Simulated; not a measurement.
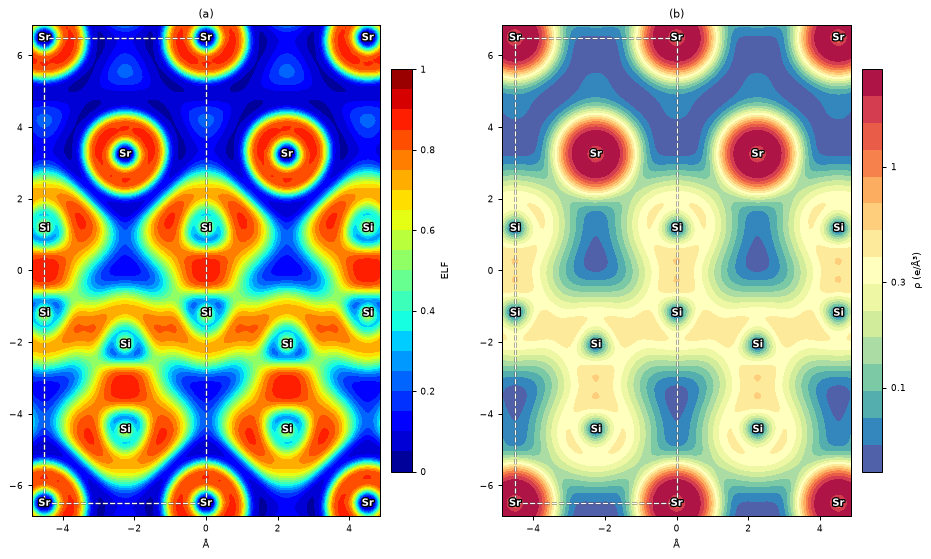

The picture shows: SrSi₂. (a) ELF; (b) valence charge density (pseudo) on the (010) plane of the conventional cell.

Space group I4₁/amd; changed on purpose from its base cell (shift of Si3 along [0 0 1], its symmetry partners moved alike: -0.090 A in the relaxed cell; c/a of the conventional cell at fixed volume 2.8792); not relaxed (largest force 0.9 eV/Å).

The calculation used DFT PBEsol, scalar-relativistic, plane waves, PAW.

Q: What does the map show?

A:
- Atoms in the plane: Sr and Si.
- Si–Si (2.37 Å): ρ is about 0.51 e/Å³ halfway; the ELF peaks at about 0.90 between the atoms.
- Sr–Si (3.06 Å): the density is about 0.16 e/Å³ at the midpoint; the ELF peaks at about 0.80 in the valence shell of Si, 1.0 Å from its nucleus, and drops to about 0.10 between the two atoms.
- Si–Si (2.42 Å): ρ is about 0.44 e/Å³ halfway; the ELF peaks at about 0.80 between the atoms.
- Between the atoms the lowest density in this plane is 0.05 e/Å³.
- The features right at Sr lie inside the PAW spheres, where the map follows smoothed inner orbitals and isn't to be read closely.

Time and hardware: the PBEsol single point behind this (6 atoms in its input) needed 4.1 s of wall time on 4 threads of AMD EPYC 9R45 (Zen 5), with a peak memory of 0.82 GiB. Launch command: `dft run input.yaml --threads 4 --pin off --max-ram 8192MiB --backend cpu --events-out ev --progress --plain --runs-dir out`. The host was shared with other jobs. The program was a development build.
